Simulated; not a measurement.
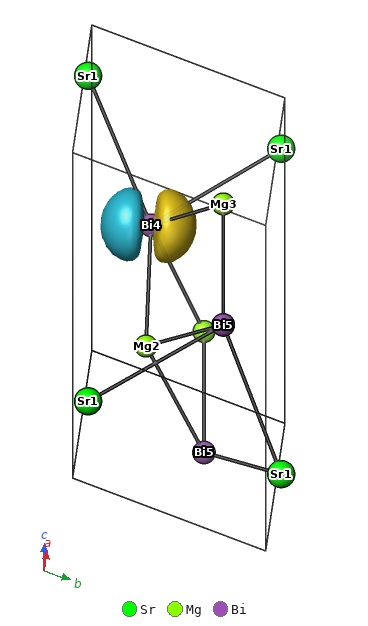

SrMg₂Bi₂: one atom of the 5-atom cell (and its periodic copies) was moved a little. Density after less density before, yellow at +0.3 and cyan at −0.3 e/Å³, seen at an oblique angle; cell a = 4.83 Å, b = 4.83 Å, c = 7.98 Å, α = 90.00°, β = 90.00°, γ = 120.00°. The lobes lie largely inside the PAW sphere, where the density is a smoothed one.

Space group P-3m1. The cell comes from a database of computed structures, not from a measurement.

Computed with DFT PBE, scalar-relativistic, plane waves, PAW.

Find the displaced atom and its direction.

Answer. Bi4 moved towards the yellow lobe, to the right in the picture. In the run the shift was 0.10 Å along [1 2 0] in the axes of the cell drawn.

What restoring force does the calculation give for this move?

Answer. The force on it changes by 0.39 eV/Å along the move, against it: a stiffness of about 3.9 eV/Å² for this sublattice shift.

Cost: of two timed runs behind this (inputs of 5 atoms), the shorter took 40 s of wall time and the longer 71 s, on 2 threads of Arm Neoverse N1. The hosts were shared, so the times are rough. The program was a development build.
